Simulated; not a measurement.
**What a change does: single-point calculation on ZrS**

System: ZrS (Fm-3m, 2 atoms in the cell).
Method of run 1: DFT, PBEsol, PAW with the program's default frozen-core files, scalar-relativistic, no spin polarisation.

The structure derives from a Materials Project entry. Text and figures count atoms from 1; the logs count them from 0 in places.

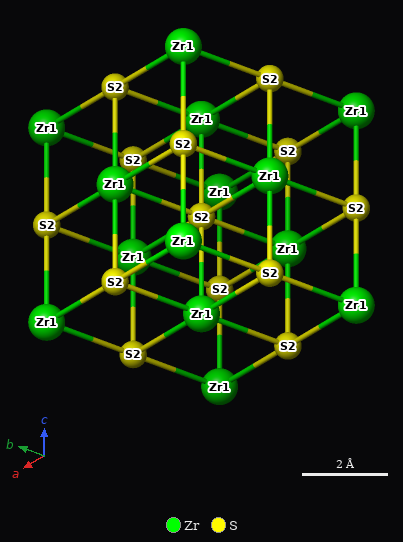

Fig. 1: The structure as given in the input (ball-and-stick view of the cell 4 times as large as that of the calculation, set on its symmetry axes, seen at an oblique angle; atoms are numbered from 1 in the order of the input). An atom can appear more than once, as a periodic image.

## Input, run 1
```yaml
crystal:
  lattice:
    - [0.0, 2.623508, 2.623508]
    - [2.623508, 0.0, 2.623508]
    - [2.623508, 2.623508, 0.0]
  atoms:
    - { symbol: Zr, position: [0.0, 0.0, 0.0] }
    - { symbol: S, position: [0.5, 0.5, 0.5] }
kpoints:
  mp_grid: { grid: [10, 10, 10] }
scf:
  occupations: { method: fermi_dirac, width: 0.05 }
hamiltonian:
  xc: pbesol
  pseudopotentials: { kind: paw }
output:
  forces: true
  stress: true
  eigenvalues: true
  populations: true
```

Command:
```bash
dft run input.yaml --threads 1 --pin off --max-ram 2048MiB --backend cpu --events-out ev --progress --plain --runs-dir out
```

Hardware: 1 thread of AMD EPYC (Zen 5), 32 GiB of memory available, shared host.

## Output, shortened to warnings, some set-up lines, iterations and results (run 1)
```
Basis set: ecut = 420 eV, 725 PW (Γ), exchange–correlation on 50×50×50 points (8 copies of the dense FFT grid, shifted against one another)
Symmetry: 48 space group operations
k-points: 47 of 1000
Initial density: superposition of atomic densities (neutral atoms: chi_scale 0, normalization atom), corrected by the library's trained network
[...]
SCF iter   1: F=—  HF=-5016.587323 eV  |F-HF|=—  |Δ(HF+E_count)|=         —  Δρ=4.01e-3  dr2=6.92e-3  ethr=1.77e-3  ⟨swp⟩=5.3  Hψ=7663  notcnv=0
SCF iter   2: F=—  HF=-5016.584335 eV  |F-HF|=—  |Δ(HF+E_count)|=   2.99e-3  Δρ=2.57e-3  dr2=2.84e-3  ethr=3.84e-5  ⟨swp⟩=1.4  Hψ=1231  notcnv=0  defer=27
SCF iter   3: F=—  HF=-5016.583524 eV  |F-HF|=—  |Δ(HF+E_count)|=   8.10e-4  Δρ=5.21e-4  dr2=6.20e-5  ethr=1.58e-5  ⟨swp⟩=2.2  Hψ=1022  notcnv=0  defer=27
SCF iter   4: F=—  HF=-5016.583535 eV  |F-HF|=—  |Δ(HF+E_count)|=   1.08e-5  Δρ=1.66e-4  dr2=7.72e-6  ethr=3.45e-7  ⟨swp⟩=2.4  Hψ=1092  notcnv=0  defer=27
SCF iter   5: F=—  HF=-5016.583536 eV  |F-HF|=—  |Δ(HF+E_count)|=   3.02e-7  Δρ=3.54e-5  dr2=5.31e-7  ethr=4.29e-8  ⟨swp⟩=1.0  Hψ=718  notcnv=0  defer=27
SCF iter   6: F=-5016.583536 eV  HF=-5016.583536 eV  |F-HF|=1.74e-8  |Δ(HF+E_count)|=  3.09e-11  Δρ=8.41e-6  dr2=3.09e-8  ethr=5.56e-10  ⟨swp⟩=7.0  Hψ=3188  notcnv=0
SCF 1 converged in 6 iterations: F = -5016.583536 eV  dr2 = 3.09e-8
SCF converged after 6 iterations
Free energy (F): -5016.583536 eV
Harris-Foulkes:  -5016.583536 eV  (|F-HF|=1.74e-8)
Internal energy: -5016.572715 eV  (E = F + TS)
E sigma→0 (E₀):  -5016.578125 eV
Entropy (-TS):   -0.010820 eV (-5.410 meV/atom)
Fermi energy:    14.547590 eV
--- Per-component energies (eV) ---
  E_band       = -73.608780
  E_kinetic    = 443.683498
  E_local      = -698.826833  (includes V_loc(G=0)·N_el)
  E_nonlocal   = 109.504425
  E_hartree    = 219.504217
  E_xc         = -258.590921
  E_vxc        = -280.485347  (∫ρ·V_xc dr)
  E_paw        = -3484.329298  (= ΣΔE_a)
  E_vpaw       = -86.496923  (= ΣTr[D̂ρ^β])
  E_aug_tail   = 0.000025  (compensation charges beyond the density's cutoff)
  E_ewald      = -1347.745499
  E_core_change = 0.227670  (= ΣΔE_core)
  E_smearing   = -0.010820  (= −TS)
  E_closure    = 0.000000  (closes the sum)
  Σ components = -5016.583536   (vs F -5016.583536, Δ=0.00e0)
--- Forces (eV/Å), atoms counted from 1 ---
  atom   1  Zr    -0.00000000     0.00000000    -0.00000000
  atom   2  S      0.00000000    -0.00000000    -0.00000000
  max |Σ_I F_I| component: 3.22e-30 eV/Å
--- Stress (GPa, compression-positive) ---
       -6.223077       0.000000       0.000000
        0.000000      -6.223077       0.000000
        0.000000       0.000000      -6.223077
  P = ⅓ Tr σ = -6.2231 GPa (-62.231 kbar)
--- Löwdin populations: 2 sites ---
  site symbol       q [e]
     0     Zr     11.7229
     1      S      6.1292
  spilling = 0.008217 (of n_electrons = 18.000000)
```

The input of run 2 differs as follows (lines with − go, lines with + come):
```diff
-  occupations: { method: fermi_dirac, width: 0.05 }
+  occupations: { method: tetrahedron }
```

Predict how the results change.

The energy of run 2 (smearing taken to zero) is 3.6 meV per atom higher, which measures how much it depends on this numerical setting. The number of SCF iterations is the same.

## Output, shortened to warnings, some set-up lines, iterations and results (run 2)
```
Warning: output.forces, output.stress, relax.cell or npt_langevin: where a Kohn–Sham band that disperses or a degenerate level is filled in part under the method tetrahedron, the forces or the stress that this run publishes need not agree with its energy (scf.occupations.method in the input reference, under Limitations); prefer a smearing scheme for the forces or the stress
Basis set: ecut = 420 eV, 725 PW (Γ), exchange–correlation on 50×50×50 points (8 copies of the dense FFT grid, shifted against one another)
Symmetry: 48 space group operations
k-points: 47 of 1000
Initial density: superposition of atomic densities (neutral atoms: chi_scale 0, normalization atom), corrected by the library's trained network
[...]
SCF iter   1: F=—  HF=-5016.574869 eV  |F-HF|=—  |Δ(HF+E_count)|=         —  Δρ=4.27e-3  dr2=7.82e-3  ethr=1.77e-3  ⟨swp⟩=6.0  Hψ=7598  notcnv=0
SCF iter   2: F=—  HF=-5016.571623 eV  |F-HF|=—  |Δ(HF+E_count)|=   3.25e-3  Δρ=2.67e-3  dr2=3.09e-3  ethr=4.34e-5  ⟨swp⟩=2.0  Hψ=1367  notcnv=0  defer=102
SCF iter   3: F=—  HF=-5016.570887 eV  |F-HF|=—  |Δ(HF+E_count)|=   7.36e-4  Δρ=4.87e-4  dr2=5.53e-5  ethr=1.71e-5  ⟨swp⟩=2.0  Hψ=1174  notcnv=0  defer=112
SCF iter   4: F=—  HF=-5016.570897 eV  |F-HF|=—  |Δ(HF+E_count)|=   1.05e-5  Δρ=1.41e-4  dr2=8.82e-6  ethr=3.07e-7  ⟨swp⟩=2.5  Hψ=1292  notcnv=0  defer=112
SCF iter   5: F=—  HF=-5016.570903 eV  |F-HF|=—  |Δ(HF+E_count)|=   5.18e-6  Δρ=3.57e-5  dr2=5.84e-7  ethr=4.90e-8  ⟨swp⟩=2.4  Hψ=978  notcnv=0  defer=112
SCF iter   6: F=-5016.570905 eV  HF=-5016.570905 eV  |F-HF|=2.11e-8  |Δ(HF+E_count)|=   2.35e-6  Δρ=9.08e-6  dr2=3.81e-8  ethr=5.56e-10  ⟨swp⟩=5.7  Hψ=3050  notcnv=0
SCF 1 converged in 6 iterations: F = -5016.570905 eV  dr2 = 3.81e-8
SCF converged after 6 iterations
Stability not checked: this state was not tested for a lower state beside it, because cold or Methfessel-Paxton smearing, or corrected tetrahedra, fill the levels in a way that the test cannot read (fill_not_monotonic; see scf.lower_state_search)
Free energy (F): -5016.570905 eV
Harris-Foulkes:  -5016.570905 eV  (|F-HF|=2.11e-8)
Internal energy: -5016.570322 eV  (E = F + TS)
E sigma→0 (E₀):  -5016.570905 eV
Entropy (-TS):   -0.000583 eV (-0.291 meV/atom)
Fermi energy:    14.488144 eV
--- Per-component energies (eV) ---
  E_band       = -73.627636
  E_kinetic    = 443.678910
  E_local      = -698.798827  (includes V_loc(G=0)·N_el)
  E_nonlocal   = 109.502721
  E_hartree    = 219.479915
  E_xc         = -258.584800
  E_vxc        = -280.477443  (∫ρ·V_xc dr)
  E_paw        = -3484.330437  (= ΣΔE_a)
  E_vpaw       = -86.496288  (= ΣTr[D̂ρ^β])
  E_aug_tail   = 0.000025  (compensation charges beyond the density's cutoff)
  E_ewald      = -1347.745499
  E_core_change = 0.227670  (= ΣΔE_core)
  E_smearing   = -0.000583  (= −TS)
  E_closure    = -0.000000  (closes the sum)
  Σ components = -5016.570905   (vs F -5016.570905, Δ=0.00e0)
--- Forces (eV/Å), atoms counted from 1 ---
  atom   1  Zr    -0.00000000     0.00000000    -0.00000000
  atom   2  S      0.00000000    -0.00000000    -0.00000000
  max |Σ_I F_I| component: 4.40e-30 eV/Å
--- Stress (GPa, compression-positive) ---
       -6.263302       0.000000       0.000000
        0.000000      -6.263302      -0.000000
        0.000000       0.000000      -6.263302
  P = ⅓ Tr σ = -6.2633 GPa (-62.633 kbar)
--- Löwdin populations: 2 sites ---
  site symbol       q [e]
     0     Zr     11.7232
     1      S      6.1295
  spilling = 0.008187 (of n_electrons = 18.000000)
```

## The two runs side by side

| quantity | run 1 | run 2 |
| --- | --- | --- |
| outcome | converged | converged |
| free energy per atom (eV) | −2508.2918 | −2508.2855 |
| energy per atom, smearing taken to zero (eV) | −2508.2891 | −2508.2855 |
| pressure (GPa) | −6.22 | −6.26 |
| largest force (eV/Å) | 0.000 | 0.000 |
| SCF iterations | 6 | 6 |
| irreducible k-points | 47 | 47 |
| plane waves at Γ | 725 | 725 |
| wall time (shared host) | 0.88 s | 0.73 s |

For run 1: The cell is under a tension of 6.2 GPa at this level, so it is not at its volume of zero pressure. For run 2: Warnings: forces and stress from tetrahedron occupations may miss the slope of the energy. The cell is under a tension of 6.3 GPa at this level, so it is not at its volume of zero pressure.
